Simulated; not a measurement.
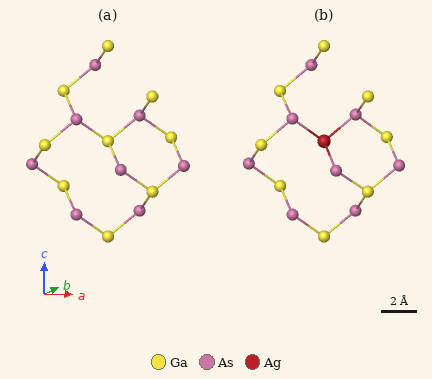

Left: perfect GaAs. Right: the same region with one point defect, after relaxing the atoms in a supercell of 32 sites. A ball-and-stick model of the atoms within 6.0 Å of one point, in a slice 3.4 Å thick across the line of sight, seen slightly off an axis.

These are results of DFT PBEsol, scalar-relativistic, plane waves, PAW, not measurements. Settings: plane-wave cutoff 420 eV; k-point mesh 3 × 3 × 3; occupations gaussian; smearing width 0.02 eV; no spin polarisation. The cell is small and the k-mesh coarse, so the numbers are rough. The axes drawn are those of the host's conventional cell.

Which defect is it?

Answer. A gallium atom is replaced by silver.

The charge state of the cell is 0.

How does the lattice respond?

Answer. In the host the Ga atom has 4 As at 2.45 Å; the Ag atom ends with 4 As at 2.50 Å. Of the host's atoms, an arsenic atom moves furthest from its site, by 0.08 Å.

Wall-clock times with 32 atoms in the input, where recorded: PBEsol single point, 36 s; PBEsol relaxation, 11 min. They ran on 4 threads of Intel Xeon at 2.7 GHz. This isn't a like-for-like benchmark. The machines were shared with other jobs. The program was a development build.
